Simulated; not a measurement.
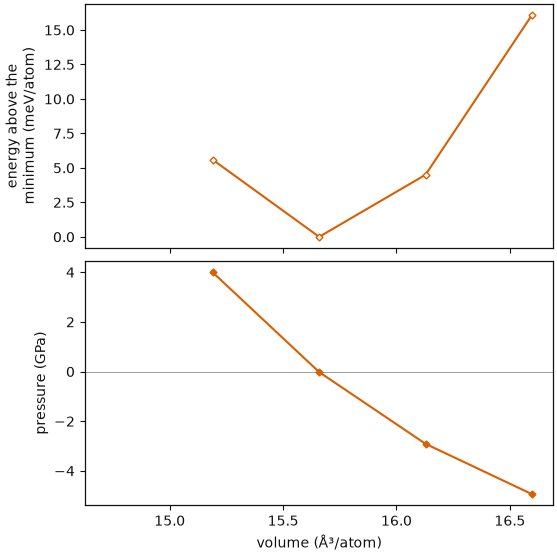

The picture above shows the energy above the minimum and pressure against volume for CaP₂Ru₂, space group I4/mmm (No. 139).

Cell as given: a = 5.600 Å, b = 5.600 Å, c = 5.600 Å, α = 137.83°, β = 137.83°, γ = 61.17°; 5 atoms.

Method: third-order Birch-Murnaghan fit to density functional energies at scaled volumes of the given relaxed cell, shape and atoms relaxed at each volume (as far as symmetry leaves them free); energies count from the fitted minimum; plane waves with PAW datasets, Γ-centred k mesh. Level: PBEsol, no spin polarisation.

wave cutoff 420 eV; k mesh 12×12×12; occupations Gaussian; smearing width 0.1 eV.

The point at volume 14.719 Å³/atom is left out of the plot. What does the calculation give there?

```tsv
volume (Å³/atom)	energy above the minimum (meV/atom)	pressure (GPa)
14.719	24.7	9.30
```

Limits of the calculation: pressure derivative unusual.

Cost: 5 of the runs behind this (inputs of 5 atoms) took 47 to 72 s of wall time each (median 70 s), on 2 threads of Intel Xeon Platinum 8488C (Sapphire Rapids). The hosts were shared with other jobs. The program was a development build.
